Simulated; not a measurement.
Cell and atoms:

```xyz
4
Lattice="3.1153 0.0000 0.0000 0.0000 3.1153 0.0000 0.0000 0.0000 4.3843" Properties=species:S:1:pos:R:3 pbc="T T T"
Al    0.0000    0.0000    0.0000
Ga    1.5576    1.5576    2.1922
N     0.0000    1.5576    1.0524
N     1.5576    0.0000    3.3319
```

**Summarise the structure in words.**

Formula: AlGaN$_{2}$. The symmetry is that of P-4m2 (No. 115), on a primitive tetragonal lattice. Atoms per cell: 4 (1 Al, 1 Ga, 2 N). The neighbours of Al are four N in a tetrahedral arrangement at 1.88 Å. The Ga atoms are each bonded to four N in a tetrahedral arrangement at 1.93 Å. Each N is bonded to two Al and two Ga in a tetrahedral arrangement (1.88 Å to Al, 1.93 Å to Ga). The bonds build a three-dimensional framework.

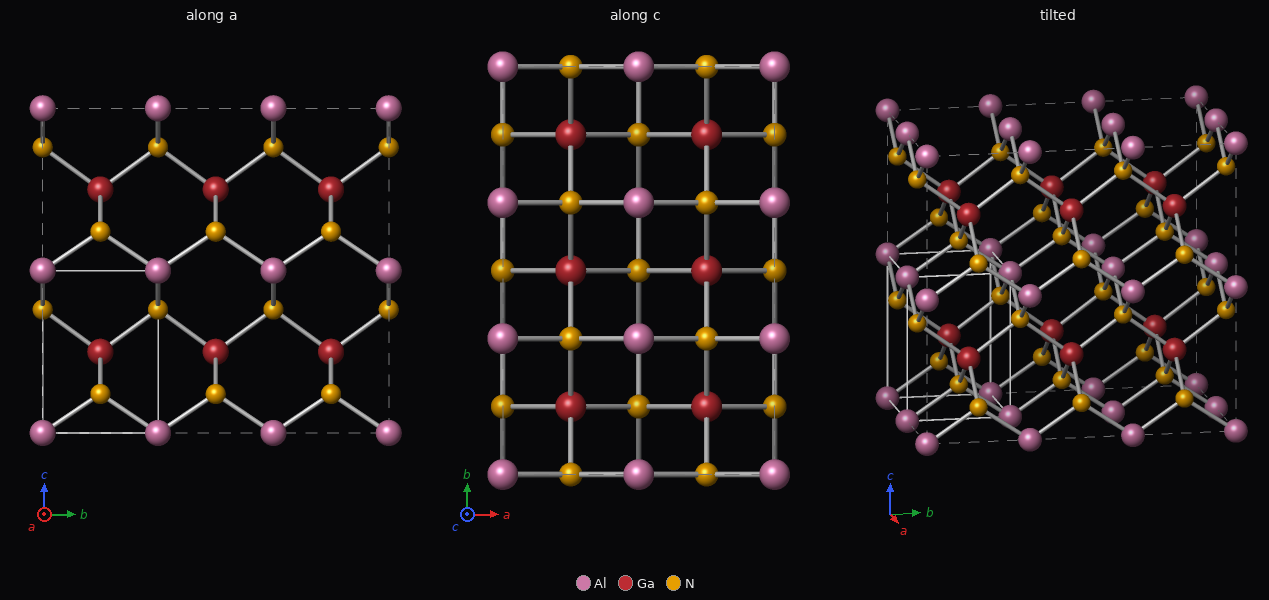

Ball-and-stick representation of a periodic structure, projected along the a axis, along the c axis and slightly off an axis. A 2×3×2 array of cells is drawn; the conventional unit cell has the solid edges. Colours: aluminium pink, gallium red, nitrogen orange.

The model was built from a structure listed in the Materials Project. The cell was then strained or its atoms displaced on purpose. The atoms were relaxed in a fixed cell with DFT LDA, scalar-relativistic, plane waves, PAW.

Time and hardware: the LDA relaxation behind this (4 atoms in its input) took 11 s of wall time on 2 threads of AMD EPYC 9R45 (Zen 5), with a peak memory of 0.53 GiB. Command: `dft run input.yaml --threads 2 --pin off --max-ram 5120MiB --backend cpu --events-out ev --progress --plain --runs-dir out`. The host was shared with other jobs. The program was a development build.
